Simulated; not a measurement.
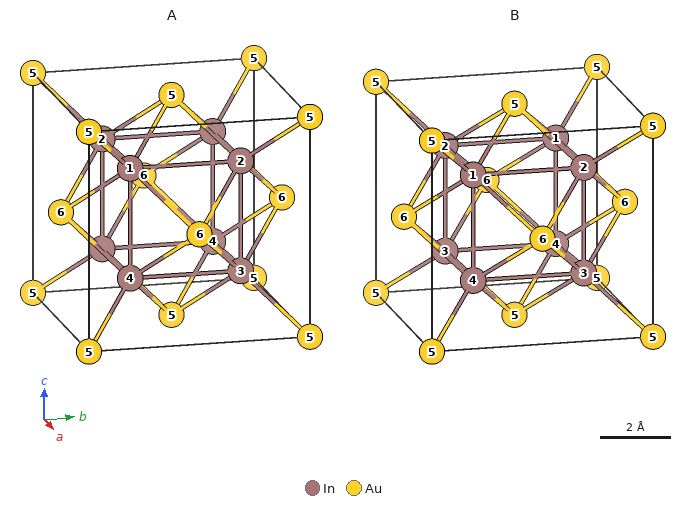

Two geometries of a crystal of In₂Au (set up in Fm-3m): one is the relaxed structure, the other was perturbed away from it. Style: ball-and-stick. Shown: the conventional cell (2 times the calculation's cell), slightly off an axis. Lengths and directions refer to the drawn axes.

The calculation used DFT r2SCAN, scalar-relativistic, plane waves, PAW. Set-up: plane-wave cutoff 500 eV; k-point mesh 8 × 8 × 6; occupations gaussian; smearing width 0.1 eV; no spin polarisation.

Which is the distorted one, and what does the distortion cost?

Structure B is the perturbed one. Strain along c alone, −4.0 %, is applied. Symmetry leaves the atoms no freedom, so this is a single point. Some distances before and after: In–In 3.285 → 3.153 to 3.285 Å, Au–In 2.845 → 2.807 Å. The space group (tolerance 0.01 Å) goes from Fm-3m (No. 225) to I4/mmm (No. 139). The energy rises by 13.8 meV per atom. The pressure goes from 0.0 to 3.3 GPa. The principal stresses (compression positive) are 4.8 GPa along c and 2.5 GPa across it. All forces vanish by symmetry.

Timing: of two of the runs behind this (r2SCAN single point; inputs of 6 atoms), the shorter needed 58 s of wall time and the longer 68 s, on one thread of Arm Neoverse V1. The hosts were shared with other jobs. The program was a development build.
